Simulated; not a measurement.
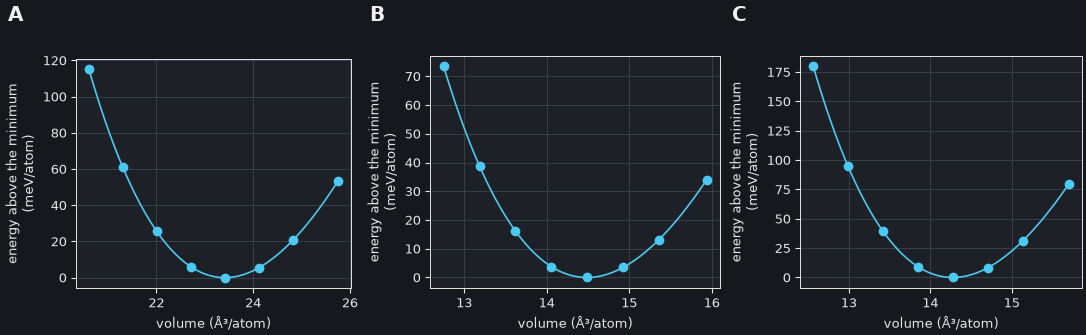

Each panel shows the energy above the minimum against volume for one of these solids: GaIr, Pm-3m (No. 221); LiCu₂P₂, I4/mmm (No. 139); YAu, Pm-3m (No. 221).

How it was computed, with an electronic-structure code: third-order Birch-Murnaghan fit to density functional energies at scaled volumes of the given relaxed cell, shape and atoms relaxed at each volume (as far as symmetry leaves them free); energies count from the fitted minimum; plane waves with PAW datasets, Γ-centred k mesh. Level: PBE, no spin polarisation.

Which panel belongs to which solid?

Answer. A is YAu (energy above the minimum from 0.0 meV/atom to 115.0 meV/atom, V0 23.41 Å³/atom, B0 86.8 GPa); B is LiCu₂P₂ (energy above the minimum from 0.0 meV/atom to 73.5 meV/atom, V0 14.49 Å³/atom, B0 89.4 GPa); C is GaIr (energy above the minimum from 0.0 meV/atom to 179.9 meV/atom, V0 14.28 Å³/atom, B0 217 GPa).

Timing: 23 of the runs behind this (inputs of 2 to 5 atoms) took 1.9 s to 2.2 min of wall time each (median 5.2 s), on 1 to 4 threads of AMD EPYC 9R45 (Zen 5) or Intel Xeon at 2.5 GHz (Skylake/Cascade Lake), where recorded. Some hosts were shared, and the program was a development build.
